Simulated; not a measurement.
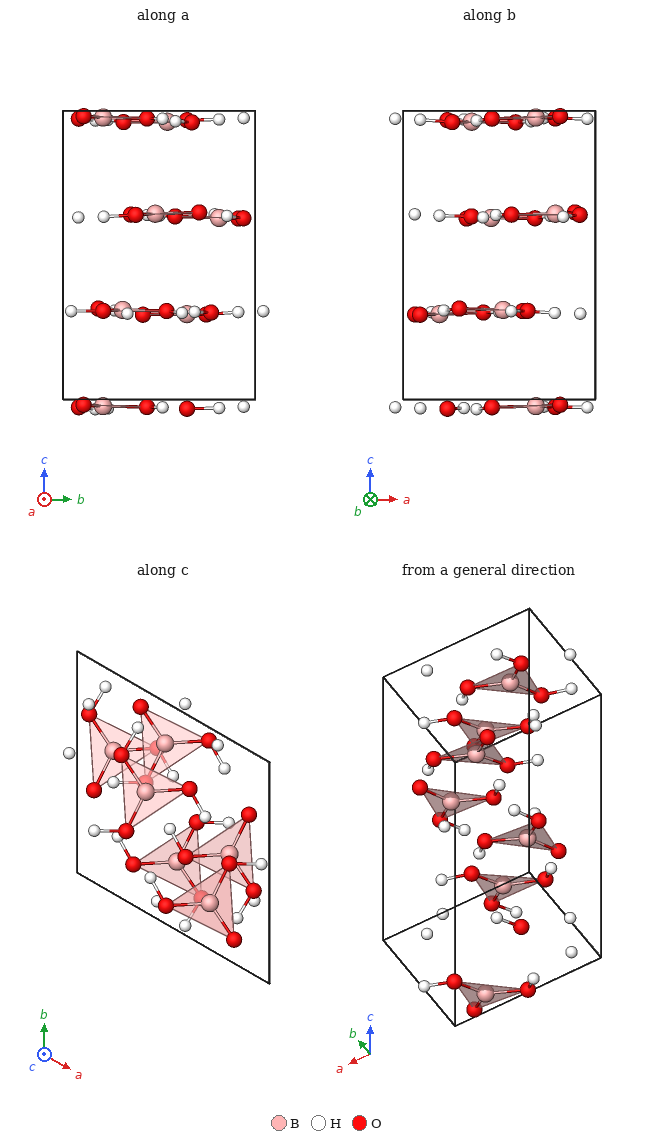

View along the a axis, along the b axis, along the c axis and from a general direction, drawn as a polyhedral model. The edges of the conventional unit cell are marked. A few atoms beyond the faces are included.

Bonds are drawn for B–O up to 1.74 Å, H–O up to 1.27 Å (cut-off distances).

The composition is BH$_{3}$O$_{3}$.

**What surrounds each H atom?**

One O.

**What is O bonded to?**

Each O has one B and one H in a bent arrangement.

**What extended units do the bonds make?**

The bonds build separate BH3O3 groups.

**What polyhedra appear, and what do they share?**

The polyhedra are BO3 triangles; they share no atoms with one another.

The model was built from a structure listed in the Materials Project. Earlier steps of the study may have refined or changed the cell and positions. The program was used for an electronic-structure calculation on it.

Run time: the run behind this (42 atoms in its input) took 58 s (wall time) on one thread of Intel Xeon 6975P-C (Granite Rapids). The host was shared with other jobs. The program was a development build.
